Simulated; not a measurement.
**Molecular dynamics of Mg$_{12}$O$_{13}$ (part 1 of 2)**

The run: molecular dynamics of Mg$_{12}$O$_{13}$ (slab, 25 atoms in the cell). Method and program: DFT PBE, scalar-relativistic, plane waves, PAW, PAW set soft_1, spin-polarised.

The structure derives from an entry of the Crystallography Open Database. The input holds or restrains some coordinates. It belongs to a series of runs on one base structure; here: dynamics from the last frame of the run before. Figures and captions count atoms from 1; the log counts them from 0 in places.

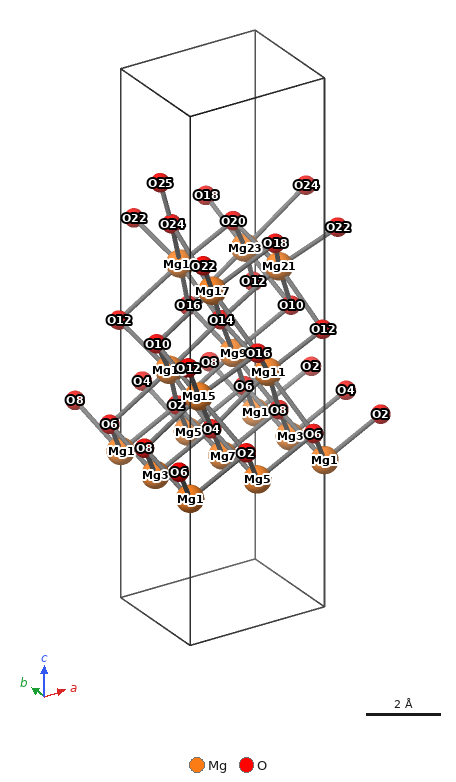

**Figure 1.** The input geometry (ball-and-stick view of the cell of the calculation, with the vacuum cut short, seen slightly off an axis; bonded neighbours outside the cell are drawn too; atoms are numbered from 1 in the order of the input). An atom can appear more than once, as a periodic image.

Key numbers

```tsv
quantity	value
outcome	finished
mean temperature over the second half	406 K
trajectory	300 steps, 300 fs
ensemble	nvt_nose_hoover
temperature in the input	450.0 K
time step	1 fs
electrons treated	198
potential energy (free energy of the electrons) (last step)	−30471.9091 eV
Fermi energy (last step)	0.885 eV
net moment of the cell (last step)	3.41 μB
integrated absolute moment (last step)	3.55 μB
largest force (length of the vector) (last step), held atoms and coordinates included	3.000 eV/Å
hardware	4 threads of AMD EPYC (Zen 3), 24 GiB of memory available, shared host
wall time	33 min (CPU time 2.1 h)
peak memory	1.5 GiB
```

The k-point mesh may be coarse for a cell of this size, so the results may not be converged. So short a trajectory is not equilibrated.

The input
```yaml
crystal:
  lattice:
    - [5.614428, 0.0, 0.0]
    - [2.807214, 4.862237, 0.0]
    - [0.0, 0.0, 18.730201]
  atoms:
    - { symbol: Mg, position: [0.0, 0.0, 0.0533897] }
    - { symbol: O, position: [0.3333333, 0.8333333, 0.1145765] }
    - { symbol: Mg, position: [0.0, 0.5, 0.0533897] }
    - { symbol: O, position: [0.3333333, 0.3333333, 0.1145765] }
    - { symbol: Mg, position: [0.5, 0.0, 0.0533897] }
    - { symbol: O, position: [0.8333333, 0.8333333, 0.1145765] }
    - { symbol: Mg, position: [0.5, 0.5, 0.0533897] }
    - { symbol: O, position: [0.8333333, 0.3333333, 0.1145765] }
    - { symbol: Mg, position: [0.6685839, 0.67280311, 0.18425864] }
    - { symbol: O, position: [0.00580487, 0.49392878, 0.24897725] }
    - { symbol: Mg, position: [0.66880263, 0.17206039, 0.19198113] }
    - { symbol: O, position: [-0.01027048, 0.00704049, 0.24869491] }
    - { symbol: Mg, position: [0.18614544, 0.66076094, 0.18794976] }
    - { symbol: O, position: [0.48991845, 0.51025773, 0.25593284] }
    - { symbol: Mg, position: [0.15662076, 0.17950662, 0.18419554] }
    - { symbol: O, position: [0.49943036, -0.00651333, 0.24220438] }
    - { symbol: Mg, position: [0.33703329, 0.33278202, 0.32061076] }
    - { symbol: O, position: [0.70035661, 0.12885511, 0.38495342] }
    - { symbol: Mg, position: [0.36460782, 0.85015641, 0.32261802] }
    - { symbol: O, position: [0.67301508, 0.68335058, 0.38070248] }
    - { symbol: Mg, position: [0.83978054, 0.34564018, 0.3271949] }
    - { symbol: O, position: [0.17698673, 0.15188766, 0.37999549] }
    - { symbol: Mg, position: [0.83827429, 0.83218244, 0.32042763] }
    - { symbol: O, position: [0.19783674, 0.65006546, 0.40575295] }
    - { symbol: O, position: [0.12994416, 0.68284563, 0.46870305], spin: 1.0 }
magnetization:
  spin_polarized: true
basis:
  ecutwfc: 420.0
kpoints:
  mp_grid: { grid: [2, 2, 1] }
hamiltonian:
  xc: pbe
  pseudopotentials: { kind: paw, paw: { folder: soft_1 } }
scf:
  occupations: { method: fermi_dirac, width: 0.02 }
  lower_state_search: "off"
md:
  timestep: 1
  n_steps: 300
  ensemble: nvt_nose_hoover
  temperature: 450.0
  initial_velocities: maxwell_boltzmann
  seed: 247989
  nose_hoover: { tau: 200.0, chain_length: 1 }
  constraints: [{ sites: [0, 1, 2, 3, 4, 5, 6, 7] }]
```

Launch command:
```bash
dft run input.yaml --threads 4 --pin off --max-ram 10240MiB --backend cpu --events-out ev --progress --plain --runs-dir out
```

Output
```
Warning: md: disabling space-group detection — thermal motion breaks the input geometry's symmetry, so no spatial operation reduces the k-mesh or symmetrises the density; time reversal is kept, so that k and −k are solved as one point where they differ and the mesh holds both, and exact exchange and, on two spinor components, a DFT+U term hold to it where the run has them: on two components no moment then forms, and a state that bears one, which a typed moment (crystal.atoms[].spin; refused beside efield: under a hybrid functional) reaches, can lie lower, under hf by electronvolts; crystal.symmetry.detect: false (a key that needs symmetry detection or time reversal refuses this as the deck is read) with time_reversal: false beside it drops time reversal too
Engine: dft, x86_64-unknown-linux-gnu
Pseudopotentials: kind: paw
Pseudopotential: Mg, paw, valence charge 10, recommended cutoff 420 eV (normal), [file]
Pseudopotential: O, paw, valence charge 6, recommended cutoff 420 eV (normal), [file]
Functional definition: PBE
  parameter kappa = 0.804
  parameter beta = 0.06672455060314922
  exchange = pbe_x(kappa = kappa, mu = beta*pi^2/3)
  correlation = pbe_c(beta = beta)
Crystal: 25 atoms, lattice volume = 511.310 Å³
Basis set: ecut = 420 eV, 10023 PW (Γ), exchange–correlation on 80×80×256 points (8 copies of the dense FFT grid, shifted against one another)
Bands: 125, of which v1, the nominal top of the filled ones, is band 99 counted from 1 (98 counted from 0)
Symmetry: 1 space group operations
k-points: 4
Non-local potential: Mg, projectors of the file, l = 0: 3, l = 1: 2, l = 2: 1
Non-local potential: O, projectors of the file, l = 0: 2, l = 1: 2, l = 2: 1
PAW form: soft (Blöchl's): semilocal exchange-correlation on the pseudo side does not see the compensation charge
PAW one-centre angular grid: Mg, 110 points (default); XC on 64 Gauss nodes
PAW one-centre angular grid: O, 110 points (default); XC on 64 Gauss nodes
Initial density: superposition of atomic densities (neutral atoms: chi_scale 0, normalization atom)
Starting moments: Σ|m| = 1 μB on 1 of 25 sites
Initial wavefunctions: pseudopotential atomic-orbital guess
Functional: x = pbe(κ = 0.804, μ = 0.2195149727645171), c = pbe(β = 0.06672455060314922)
SCF iter   1: F=—  HF=-30499.793473 eV  |F-HF|=—  |Δ(HF+E_count)|=         —  Δρ=6.34e-2 (↑6.22e-2 ↓6.34e-2)  dr2=1.98e2  dr2_m=3.33e-1  M=0.500 μB ∫|m|=0.540 μB  β_m=0.30  ethr=3.10e-3  ⟨swp⟩=9.2  Hψ=4892  notcnv=0  defer=107
preconditioner: auto → LDOS  [metal: Δε(μ)=0.023 eV  Ē_g=13.420 eV  σ=0.020 eV  W_gap=0.27  n_scr=96 (ndim 8)  ℏωp=14.7 eV  f_vac=0.480  D(μ)=13.51/eV (n_scr^D=78)]
spin=Collinear: LDOS preconditioning applied to the charge; magnetization (m = ρ↑ − ρ↓) channel mixes plain (no charge-response kernel on spin).
SCF iter   2: F=—  HF=-30475.951680 eV  |F-HF|=—  |Δ(HF+E_count)|=    2.38e1  Δρ=2.95e-2 (↑2.95e-2 ↓2.81e-2)  dr2=4.41e1  dr2_m=1.07e0  M=1.984 μB ∫|m|=2.011 μB  β_m=1.00  ethr=3.10e-3  ⟨swp⟩=3.1  Hψ=1874  notcnv=0  defer=160
SCF iter   3: F=—  HF=-30477.318193 eV  |F-HF|=—  |Δ(HF+E_count)|=    1.37e0  Δρ=6.35e-2 (↑3.83e-2 ↓6.35e-2)  dr2=9.05e1  dr2_m=2.16e0  M=0.365 μB ∫|m|=0.742 μB  β_m=0.30  ethr=3.10e-3  ⟨swp⟩=4.0  Hψ=1750  notcnv=0  defer=137
SCF iter   4: F=—  HF=-30472.944568 eV  |F-HF|=—  |Δ(HF+E_count)|=    4.37e0  Δρ=2.39e-2 (↑2.09e-2 ↓2.39e-2)  dr2=1.11e1  dr2_m=8.86e-2  M=1.120 μB ∫|m|=1.220 μB  β_m=0.30  ethr=3.10e-3  ⟨swp⟩=3.2  Hψ=1506  notcnv=0  defer=124
SCF iter   5: F=—  HF=-30472.810037 eV  |F-HF|=—  |Δ(HF+E_count)|=   1.35e-1  Δρ=2.51e-2 (↑2.51e-2 ↓1.50e-2)  dr2=5.18e1  dr2_m=1.84e-1  M=0.682 μB ∫|m|=1.262 μB  β_m=0.30  ethr=3.10e-3  ⟨swp⟩=3.0  Hψ=1593  notcnv=0  defer=138
SCF iter   6: F=—  HF=-30473.269811 eV  |F-HF|=—  |Δ(HF+E_count)|=   4.60e-1  Δρ=3.00e-2 (↑3.00e-2 ↓2.32e-2)  dr2=2.19e1  dr2_m=1.86e-1  M=0.500 μB ∫|m|=0.707 μB  β_m=0.30  ethr=3.10e-3  ⟨swp⟩=2.9  Hψ=1495  notcnv=0  defer=128
SCF iter   7: F=—  HF=-30471.847524 eV  |F-HF|=—  |Δ(HF+E_count)|=    1.42e0  Δρ=1.42e-2 (↑6.93e-3 ↓1.42e-2)  dr2=1.74e0  dr2_m=2.81e-1  M=1.765 μB ∫|m|=1.824 μB  β_m=1.00  ethr=3.10e-3  ⟨swp⟩=2.4  Hψ=1155  notcnv=0  defer=150
SCF iter   8: F=—  HF=-30471.955880 eV  |F-HF|=—  |Δ(HF+E_count)|=   1.08e-1  Δρ=7.44e-3 (↑7.40e-3 ↓7.44e-3)  dr2=1.37e0  dr2_m=1.26e-1  M=2.313 μB ∫|m|=2.404 μB  β_m=1.00  ethr=8.81e-4  ⟨swp⟩=2.0  Hψ=1223  notcnv=0  defer=150
SCF iter   9: F=—  HF=-30472.045619 eV  |F-HF|=—  |Δ(HF+E_count)|=   8.97e-2  Δρ=6.53e-3 (↑6.53e-3 ↓5.55e-3)  dr2=3.28e-1  dr2_m=9.76e-2  M=2.793 μB ∫|m|=2.848 μB  β_m=1.00  ethr=6.90e-4  ⟨swp⟩=2.5  Hψ=1105  notcnv=0  defer=150
SCF iter  10: F=—  HF=-30472.116280 eV  |F-HF|=—  |Δ(HF+E_count)|=   7.07e-2  Δρ=4.48e-3 (↑3.98e-3 ↓4.48e-3)  dr2=2.33e-1  dr2_m=3.79e-2  M=3.017 μB ∫|m|=3.077 μB  β_m=0.30  ethr=1.66e-4  ⟨swp⟩=2.1  Hψ=1451  notcnv=0  defer=150
Mixer restart at iter 10: flushing history
spin-set hold released at iteration 10 (site moments contracting): the magnetisation degrees of freedom join the quasi-Newton model from the next iteration; the mixer history was flushed
SCF iter  11: F=—  HF=-30472.171869 eV  |F-HF|=—  |Δ(HF+E_count)|=   5.56e-2  Δρ=4.63e-3 (↑3.89e-3 ↓4.63e-3)  dr2=1.36e-1  dr2_m=6.57e-2  M=3.193 μB ∫|m|=3.256 μB  β_m=0.61  ethr=1.18e-4  ⟨swp⟩=2.2  Hψ=982  notcnv=0  defer=150
SCF iter  12: F=—  HF=-30472.299491 eV  |F-HF|=—  |Δ(HF+E_count)|=   1.28e-1  Δρ=3.94e-3 (↑2.80e-3 ↓3.94e-3)  dr2=5.95e-2  dr2_m=5.01e-2  M=3.498 μB ∫|m|=3.591 μB  β_m=0.82  ethr=6.89e-5  ⟨swp⟩=3.1  Hψ=1296  notcnv=0  defer=150
SCF iter  13: F=—  HF=-30472.320022 eV  |F-HF|=—  |Δ(HF+E_count)|=   2.05e-2  Δρ=1.56e-3 (↑1.56e-3 ↓9.11e-4)  dr2=4.38e-2  dr2_m=4.68e-3  M=3.500 μB ∫|m|=3.645 μB  β_m=0.81  ethr=3.00e-5  ⟨swp⟩=3.0  Hψ=1663  notcnv=0  defer=150
SCF iter  14: F=—  HF=-30472.320396 eV  |F-HF|=—  |Δ(HF+E_count)|=   3.74e-4  Δρ=1.05e-3 (↑6.68e-4 ↓1.05e-3)  dr2=3.04e-2  dr2_m=1.37e-3  M=3.497 μB ∫|m|=3.635 μB  β_m=0.73  ethr=2.21e-5  ⟨swp⟩=2.9  Hψ=1317  notcnv=0  defer=150
SCF iter  15: F=—  HF=-30472.318374 eV  |F-HF|=—  |Δ(HF+E_count)|=   2.02e-3  Δρ=4.44e-4 (↑2.21e-4 ↓4.44e-4)  dr2=1.49e-2  dr2_m=1.48e-4  M=3.491 μB ∫|m|=3.624 μB  β_m=0.79  ethr=1.53e-5  ⟨swp⟩=2.4  Hψ=1310  notcnv=0  defer=150
SCF iter  16: F=—  HF=-30472.317598 eV  |F-HF|=—  |Δ(HF+E_count)|=   7.76e-4  Δρ=7.32e-4 (↑2.50e-4 ↓7.32e-4)  dr2=1.01e-2  dr2_m=6.93e-4  M=3.445 μB ∫|m|=3.579 μB  β_m=0.73  ethr=7.50e-6  ⟨swp⟩=2.5  Hψ=1210  notcnv=0  defer=150
SCF iter  17: F=—  HF=-30472.317237 eV  |F-HF|=—  |Δ(HF+E_count)|=   3.61e-4  Δρ=1.10e-4 (↑1.10e-4 ↓9.80e-5)  dr2=1.71e-4  dr2_m=2.80e-5  M=3.469 μB ∫|m|=3.602 μB  β_m=0.79  ethr=5.11e-6  ⟨swp⟩=1.5  Hψ=983  notcnv=0  defer=150
SCF iter  18: F=—  HF=-30472.317264 eV  |F-HF|=—  |Δ(HF+E_count)|=   2.67e-5  Δρ=5.70e-5 (↑5.70e-5 ↓4.22e-5)  dr2=9.11e-5  dr2_m=7.05e-6  M=3.470 μB ∫|m|=3.603 μB  β_m=0.81  ethr=8.64e-8  ⟨swp⟩=2.2  Hψ=1221  notcnv=0  defer=150
SCF iter  19: F=—  HF=-30472.317586 eV  |F-HF|=—  |Δ(HF+E_count)|=   3.22e-4  Δρ=2.16e-5 (↑2.16e-5 ↓2.14e-5)  dr2=5.59e-5  dr2_m=4.32e-7  M=3.470 μB ∫|m|=3.603 μB  β_m=0.79  ethr=4.60e-8  ⟨swp⟩=2.0  Hψ=1230  notcnv=0  defer=150
SCF iter  20: F=—  HF=-30472.317586 eV  |F-HF|=—  |Δ(HF+E_count)|=   2.39e-7  Δρ=4.13e-5 (↑7.37e-6 ↓4.13e-5)  dr2=4.11e-5  dr2_m=2.14e-6  M=3.468 μB ∫|m|=3.600 μB  β_m=0.83  ethr=2.82e-8  ⟨swp⟩=1.8  Hψ=897  notcnv=0  defer=150
SCF iter  21: F=—  HF=-30472.317586 eV  |F-HF|=—  |Δ(HF+E_count)|=   8.20e-7  Δρ=2.38e-5 (↑5.25e-6 ↓2.38e-5)  dr2=1.56e-5  dr2_m=7.48e-7  M=3.468 μB ∫|m|=3.601 μB  β_m=0.81  ethr=2.08e-8  ⟨swp⟩=1.0  Hψ=850  notcnv=0  defer=150
SCF iter  22: F=—  HF=-30472.317585 eV  |F-HF|=—  |Δ(HF+E_count)|=   2.86e-7  Δρ=9.43e-6 (↑2.48e-6 ↓9.43e-6)  dr2=1.99e-6  dr2_m=1.15e-7  M=3.469 μB ∫|m|=3.602 μB  β_m=0.79  ethr=7.89e-9  ⟨swp⟩=1.1  Hψ=885  notcnv=0  defer=150
SCF iter  23: F=-30472.317585 eV  HF=-30472.317585 eV  |F-HF|=5.10e-8  |Δ(HF+E_count)|=   2.25e-8  Δρ=2.84e-6 (↑1.19e-6 ↓2.84e-6)  dr2=7.37e-8  dr2_m=9.60e-9  M=3.469 μB ∫|m|=3.602 μB  ethr=5.05e-11  ⟨swp⟩=3.1  Hψ=3363  notcnv=0
SCF 1 converged in 23 iterations: F = -30472.317585 eV  dr2 = 7.37e-8
  greatest PAW one-centre occupation: 1.000 electrons in one spin orbital (limit 2), on the Mg atom at site 18 (counted from 0), in its partial waves of l = 1
md step     0: t =     0.00 fs  T =   450.0 K  F+E_penalty+E_count = -30472.31758528 eV  E_kin = 0.988839 eV  conserved = -30471.32874629 eV  (23 SCF iters)
Initial density: handed on by an earlier stage of this run
Starting moments: Σ|m| = 1 μB on 1 of 25 sites; this step starts from the density that it was given
Initial wavefunctions: those handed on with the density
iter 1 solved again at ethr=3.15e-6 eV; its pass at ethr=3.10e-3 eV (dr2=6.24e-3 eV) is discarded
SCF iter   1: F=—  HF=-30472.303408 eV  |F-HF|=—  |Δ(HF+E_count)|=         —  Δρ=9.52e-4 (↑9.52e-4 ↓7.63e-4)  dr2=6.23e-3  dr2_m=1.76e-3  M=3.475 μB ∫|m|=3.607 μB  β_m=0.30  ethr=3.15e-6  ⟨swp⟩=10.0  Hψ=4444  notcnv=0  defer=3
[...]
preconditioner: auto → Resta (q_TF=auto, 2.329 Å⁻¹)  ε∞=2.4  [insulator: Δε(μ)=0.106 eV  Ē_g=13.760 eV  σ=0.020 eV  W_gap=0.84  n_scr=96 (ndim 8)  ℏωp=16.4 eV  f_vac=0.482  D(μ)=3.02/eV (n_scr^D=6)  ε∞_Penn≈2.4  vacuum switching on, ρ_ref=1.4e-2 e/Å³]
spin=Collinear: Resta preconditioning applied to the charge; magnetization (m = ρ↑ − ρ↓) channel mixes plain (no charge-response kernel on spin).
md step     1: t =     1.00 fs  T =   443.6 K  F+E_penalty+E_count = -30472.30347392 eV  E_kin = 0.974824 eV  conserved = -30471.32865023 eV  (11 SCF iters)
[... from here on the SCF iterations and repeated set-up lines of each step are left out, up to the last step ...]
md step     2: t =     2.00 fs  T =   437.3 K  F+E_penalty+E_count = -30472.28942726 eV  E_kin = 0.960889 eV  conserved = -30471.32853940 eV  (12 SCF iters)
md step     3: t =     3.00 fs  T =   431.7 K  F+E_penalty+E_count = -30472.27707306 eV  E_kin = 0.948641 eV  conserved = -30471.32843536 eV  (12 SCF iters)
md step     4: t =     4.00 fs  T =   427.6 K  F+E_penalty+E_count = -30472.26796884 eV  E_kin = 0.939620 eV  conserved = -30471.32835586 eV  (10 SCF iters)
md step     5: t =     5.00 fs  T =   425.5 K  F+E_penalty+E_count = -30472.26331170 eV  E_kin = 0.935012 eV  conserved = -30471.32831294 eV  (10 SCF iters)
md step     6: t =     6.00 fs  T =   425.7 K  F+E_penalty+E_count = -30472.26373911 eV  E_kin = 0.935448 eV  conserved = -30471.32831270 eV  (10 SCF iters)
md step     7: t =     7.00 fs  T =   428.2 K  F+E_penalty+E_count = -30472.26923709 eV  E_kin = 0.940917 eV  conserved = -30471.32835377 eV  (10 SCF iters)
md step     8: t =     8.00 fs  T =   432.7 K  F+E_penalty+E_count = -30472.27915167 eV  E_kin = 0.950770 eV  conserved = -30471.32842886 eV  (10 SCF iters)
md step     9: t =     9.00 fs  T =   438.6 K  F+E_penalty+E_count = -30472.29229237 eV  E_kin = 0.963828 eV  conserved = -30471.32852672 eV  (11 SCF iters)
md step    10: t =    10.00 fs  T =   445.3 K  F+E_penalty+E_count = -30472.30711188 eV  E_kin = 0.978559 eV  conserved = -30471.32863243 eV  (11 SCF iters)
md step    11: t =    11.00 fs  T =   452.0 K  F+E_penalty+E_count = -30472.32194121 eV  E_kin = 0.993308 eV  conserved = -30471.32873036 eV  (12 SCF iters)
md step    12: t =    12.00 fs  T =   458.1 K  F+E_penalty+E_count = -30472.33524889 eV  E_kin = 1.006559 eV  conserved = -30471.32880539 eV  (13 SCF iters)
md step    13: t =    13.00 fs  T =   462.9 K  F+E_penalty+E_count = -30472.34587843 eV  E_kin = 1.017165 eV  conserved = -30471.32884617 eV  (11 SCF iters)
md step    14: t =    14.00 fs  T =   466.2 K  F+E_penalty+E_count = -30472.35320826 eV  E_kin = 1.024505 eV  conserved = -30471.32885151 eV  (13 SCF iters)
md step    15: t =    15.00 fs  T =   468.1 K  F+E_penalty+E_count = -30472.35717843 eV  E_kin = 1.028513 eV  conserved = -30471.32882821 eV  (12 SCF iters)
md step    16: t =    16.00 fs  T =   468.5 K  F+E_penalty+E_count = -30472.35816160 eV  E_kin = 1.029543 eV  conserved = -30471.32879296 eV  (11 SCF iters)
md step    17: t =    17.00 fs  T =   467.9 K  F+E_penalty+E_count = -30472.35670348 eV  E_kin = 1.028122 eV  conserved = -30471.32876626 eV  (10 SCF iters)
md step    18: t =    18.00 fs  T =   466.3 K  F+E_penalty+E_count = -30472.35322373 eV  E_kin = 1.024654 eV  conserved = -30471.32876231 eV  (11 SCF iters)
md step    19: t =    19.00 fs  T =   463.8 K  F+E_penalty+E_count = -30472.34779188 eV  E_kin = 1.019206 eV  conserved = -30471.32878486 eV  (11 SCF iters)
md step    20: t =    20.00 fs  T =   460.3 K  F+E_penalty+E_count = -30472.34007641 eV  E_kin = 1.011455 eV  conserved = -30471.32882465 eV  (12 SCF iters)
md step    21: t =    21.00 fs  T =   455.5 K  F+E_penalty+E_count = -30472.32948216 eV  E_kin = 1.000825 eV  conserved = -30471.32886395 eV  (12 SCF iters)
md step    22: t =    22.00 fs  T =   449.0 K  F+E_penalty+E_count = -30472.31541331 eV  E_kin = 0.986738 eV  conserved = -30471.32888507 eV  (11 SCF iters)
md step    23: t =    23.00 fs  T =   440.9 K  F+E_penalty+E_count = -30472.29754689 eV  E_kin = 0.968883 eV  conserved = -30471.32887609 eV  (11 SCF iters)
md step    24: t =    24.00 fs  T =   431.1 K  F+E_penalty+E_count = -30472.27601387 eV  E_kin = 0.947394 eV  conserved = -30471.32883641 eV  (11 SCF iters)
md step    25: t =    25.00 fs  T =   420.0 K  F+E_penalty+E_count = -30472.25143653 eV  E_kin = 0.922885 eV  conserved = -30471.32877353 eV  (11 SCF iters)
md step    26: t =    26.00 fs  T =   407.9 K  F+E_penalty+E_count = -30472.22482937 eV  E_kin = 0.896361 eV  conserved = -30471.32869864 eV  (11 SCF iters)
md step    27: t =    27.00 fs  T =   395.5 K  F+E_penalty+E_count = -30472.19741169 eV  E_kin = 0.869029 eV  conserved = -30471.32862573 eV  (11 SCF iters)
md step    28: t =    28.00 fs  T =   383.2 K  F+E_penalty+E_count = -30472.17039198 eV  E_kin = 0.842085 eV  conserved = -30471.32856711 eV  (11 SCF iters)
md step    29: t =    29.00 fs  T =   371.6 K  F+E_penalty+E_count = -30472.14477673 eV  E_kin = 0.816529 eV  conserved = -30471.32853094 eV  (11 SCF iters)
md step    30: t =    30.00 fs  T =   360.9 K  F+E_penalty+E_count = -30472.12123719 eV  E_kin = 0.793029 eV  conserved = -30471.32851986 eV  (11 SCF iters)
md step    31: t =    31.00 fs  T =   351.3 K  F+E_penalty+E_count = -30472.10005065 eV  E_kin = 0.771866 eV  conserved = -30471.32853301 eV  (12 SCF iters)
md step    32: t =    32.00 fs  T =   342.6 K  F+E_penalty+E_count = -30472.08111796 eV  E_kin = 0.752945 eV  conserved = -30471.32856438 eV  (11 SCF iters)
md step    33: t =    33.00 fs  T =   334.9 K  F+E_penalty+E_count = -30472.06404874 eV  E_kin = 0.735887 eV  conserved = -30471.32860441 eV  (12 SCF iters)
md step    34: t =    34.00 fs  T =   327.7 K  F+E_penalty+E_count = -30472.04830041 eV  E_kin = 0.720160 eV  conserved = -30471.32864297 eV  (12 SCF iters)
md step    35: t =    35.00 fs  T =   320.9 K  F+E_penalty+E_count = -30472.03335192 eV  E_kin = 0.705254 eV  conserved = -30471.32866820 eV  (12 SCF iters)
md step    36: t =    36.00 fs  T =   314.4 K  F+E_penalty+E_count = -30472.01888601 eV  E_kin = 0.690864 eV  conserved = -30471.32866878 eV  (12 SCF iters)
```
